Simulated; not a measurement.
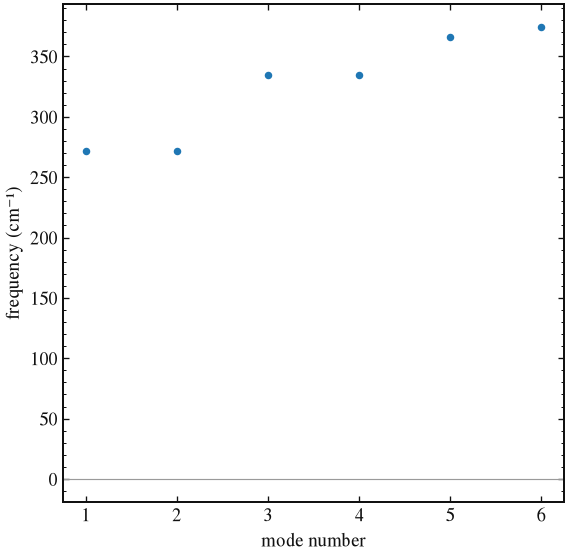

The picture above shows the zone-centre optical phonon frequencies (the three acoustic modes are left out) for SnS₂, space group P-3m1 (No. 164).

Cell as given: a = 3.419 Å, b = 3.419 Å, c = 4.695 Å, α = 90.00°, β = 90.00°, γ = 120.00°; 3 atoms.

Calculation: harmonic phonon frequencies at the zone centre with atoms at rest in the given cell, without the long-range term of polar modes, the three translations left out, imaginary frequencies are negative; plane waves with PAW datasets, Γ-centred k mesh. Level: PBEsol, no spin polarisation.

wave cutoff 420 eV; k mesh 12×12×8; occupations Fermi–Dirac; smearing width 0.15 eV; pressure 35 GPa; phonon method linear response.

This calculation gives: highest mode 374.5 cm⁻¹ and lowest optical mode 271.7 cm⁻¹.

Now the cell is expanded by 10.8 % in volume, to 17.56 Å³/atom, with shape and atoms relaxed (pressure 18 GPa against 35). What happens?

The highest mode falls from 374.5 to 354.8 cm⁻¹ (−5.3 %) and the lowest optical mode falls from 271.7 to 243.8 cm⁻¹ (−10 %). The shift of the highest mode amounts to a Grüneisen parameter of 0.52.

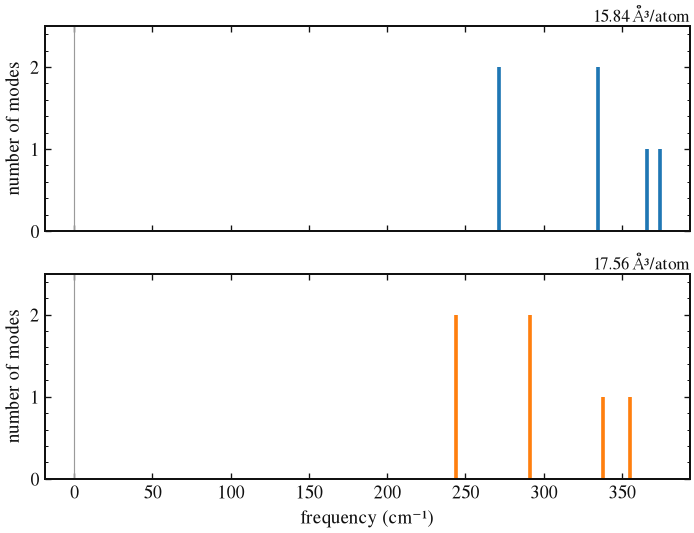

The two results together.

For both, limits of the calculation: metal sensitive to the k mesh.

Run times: of two timed runs behind this (PBEsol phonon), the shorter took 2.7 min of wall time and the longer 3.2 min, on one thread of AMD EPYC 7R43 (Zen 3). Launch command: `dft run input.yaml --threads 1 --pin off --max-ram 3072MiB --backend cpu --events-out ev --progress --plain --runs-dir out`. The hosts were shared, and the program was a development build.
